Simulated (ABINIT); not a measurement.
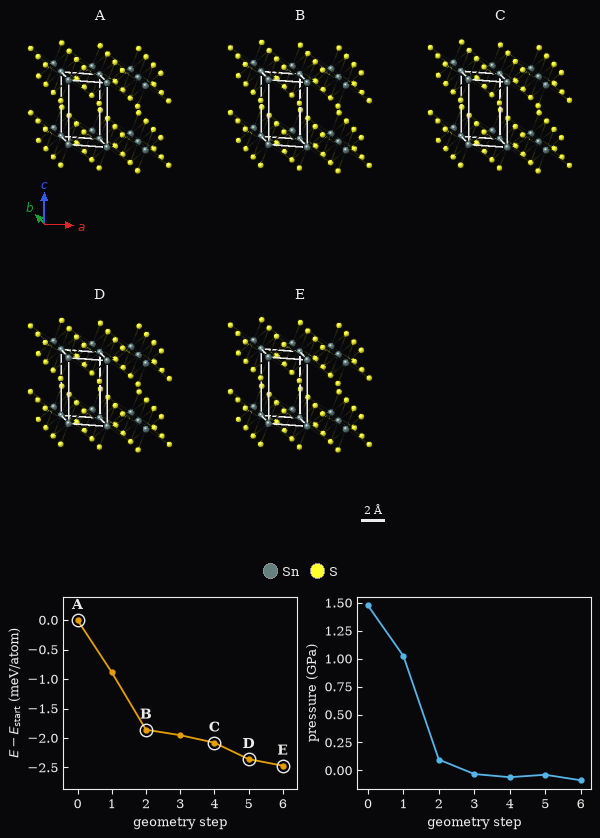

Frames of a relaxation of crystalline SnS2 (set up in P-3m1), marked on the history of the run. Style: ball-and-stick. Shown: the cell of the calculation, repeated 2 × 2 × 1 with one cell outlined, slightly off an axis.

The run lets cell and atoms move.

Method: Kohn-Sham DFT of a periodic cell, PBEsol, PseudoDojo NC SR PBEsol v0.4.1 standard in ABINIT.

Input file:
```
# Pseudopotentials
pp_dirpath "./"
pseudos "Sn.upf, S.upf"

# Structure
acell 6.8767133675 6.8767133676 11.0889128993
rprim
     1.0000000000     0.0000000000     0.0000000000
    -0.5000000000     0.8660254038     0.0000000000
     0.0000000000     0.0000000000     1.0000000000
ntypat 2
znucl 50 16
natom 3
typat 1 2 2
chkprim 0
chksymtnons 0
tolsym 1.0e-6
xred
            0.0            0.0            0.0
            2/3            1/3            3/4
            1/3            2/3            1/4

# Plane-wave basis
ecut 32.0
ecutsm 0.5

# k points
kptopt 1
ngkpt 6 6 4
nshiftk 1
shiftk 0.0 0.0 0.0

# Exchange and correlation
ixc -116133

# Bands and occupations
nband 17
occopt 3
tsmear 0.00183747

# SCF cycle
nstep 80
tolvrs 1.0e-12

# Output
iomode 3
prteig 0
prtebands 0
prtwf 0
prtden 0

# Relaxation
ionmov 22
optcell 2
ntime 50
tolmxf 2.0e-5
dilatmx 1.08
```

Run as
```bash
abinit run.abi > log 2>&1
```

Question: What happens along the run?

Answer: The run was cut off at its time limit before the relaxation converged, so the last structure is only a point on the way. The largest moves relative to the cell, 0.037 Å, are those of S atoms. Sn stays in place. The volume changes by +4.2 %, with a = b 3.639 → 3.659 Å (+0.6 %), c 5.868 → 6.050 Å (+3.1 %). Among the contacts that change: S–Sn 2.562 → 2.577 Å. The space group stays P-3m1 (No. 164). The energy falls by 2.5 meV per atom in 6 geometry steps. The largest force component goes from 0.13 to 0.016 eV/Å. The pressure goes from 1.48 to −0.09 GPa. From step 0 to 2: volume +1.7 %, energy −1.9 meV per atom. From step 2 to 4: volume +0.7 %, energy −0.2 meV per atom. From step 4 to 5: S atoms move most (0.02 Å), volume +0.9 %, energy −0.3 meV per atom. From step 5 to 6: volume +0.8 %, energy −0.1 meV per atom.

```tsv
step	E − E(0), meV/atom	largest force component, eV/Å	pressure, GPa	volume, Å³/atom
0	0.00	0.1345	1.48	22.432
1	-0.89	0.0741	1.02	22.533
2	-1.86	0.0290	0.10	22.815
3	-1.95	0.0207	-0.03	22.901
4	-2.08	0.0084	-0.06	22.984
5	-2.36	0.0070	-0.04	23.196
6	-2.47	0.0164	-0.09	23.383
```

Time and hardware: the PBEsol cell relaxation behind this (3 atoms in its input) was stopped at its time limit after 25 min of wall time on one thread of Intel Xeon at 2.5 GHz (Skylake/Cascade Lake). The host was shared with other jobs, which can slow a run.
